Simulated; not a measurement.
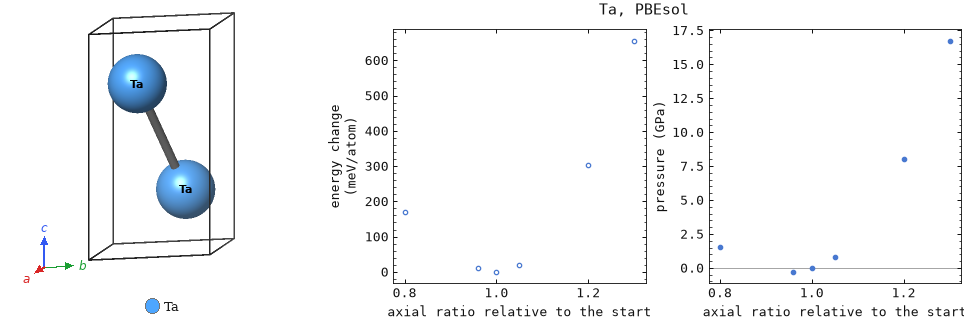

Plotted: energy change and pressure against relative axial ratio for Ta, space group P6_3/mmc (No. 194). The cell is drawn beside the plot.

Starting cell:
```yaml
crystal:
  lattice:
    - [2.86694, 0.00000, 0.00000]
    - [-1.43347, 2.48284, 0.00000]
    - [0.00000, 0.00000, 5.09141]
  atoms:
    - { symbol: Ta, position: [0.66667, 0.33333, 0.75000] }
    - { symbol: Ta, position: [0.33333, 0.66667, 0.25000] }
```

Method: deformation of a crystal at fixed volume, lengths along the axis scaled against those across it, fractional coordinates fixed, by plane-wave density functional theory with PAW datasets, free energies less that of the undisturbed cell, pressure positive in compression; scalar-relativistic. Level: PBEsol, no spin polarisation.

- wave cutoff: 420 eV
- k mesh: 24×24×14
- occupations: Gaussian
- smearing width: 0.15 eV
- k shift: (0, 0, 0) (mesh steps)
- start: relaxed
- path: axial
- axis direction: (0, 0, 1) (Cartesian unit vector)

The points at relative axial ratio 0.85, 0.92 and 1.10 are left out of the plot. What values does the calculation give there?

| axial ratio relative to the start | energy change (meV/atom) | pressure (GPa) |
| --- | --- | --- |
| 0.85 | 118 | 0.4 |
| 0.92 | 44 | −0.2 |
| 1.10 | 78 | 2.4 |

Caveats: the atomic fractions, and in a volume scan the shape, are frozen while scaling, which makes layered, chain and framework solids too stiff.

Time and hardware: 9 of the runs behind this (PBEsol single point; inputs of 2 atoms) took 13 to 21 s of wall time each (median 14 s), on one thread of Arm Neoverse V1. Launch command: `dft run input.yaml --threads 1 --pin off --max-ram 2560MiB --backend cpu --events-out ev --progress --plain --runs-dir out`. The hosts were shared with other jobs. The program was a development build.
